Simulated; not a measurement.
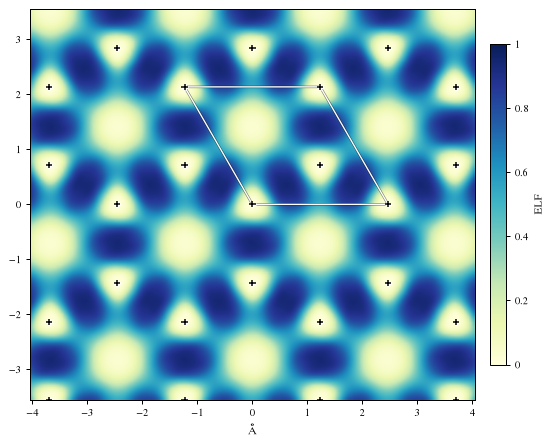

The electron localisation function on a plane through atoms (crosses mark nuclei in the plane).

Theory: DFT PBE+D3(BJ), scalar-relativistic, plane waves, PAW.

Candidates:
A. AuC$_{24}$ (slab), a = 4.93 Å, b = 4.93 Å, c = 25.74 Å, α = 90.00°, β = 90.00°, γ = 120.00°. Computed without spin polarisation.
B. C, a = 2.46 Å, b = 2.46 Å, c = 6.74 Å, α = 90.00°, β = 90.00°, γ = 120.00°. Space group P6₃/mmc.

### Which system is this?

Candidate B: C on the (001) plane of the conventional cell, which holds C. C–C (1.42 Å): the ELF peaks at about 0.95 between the atoms.

Time and hardware: of two timed runs behind this, the shorter needed 53 s of wall time and the longer 7.3 min, on 1 to 4 threads of Arm Neoverse V2. Shared hosts; development build.
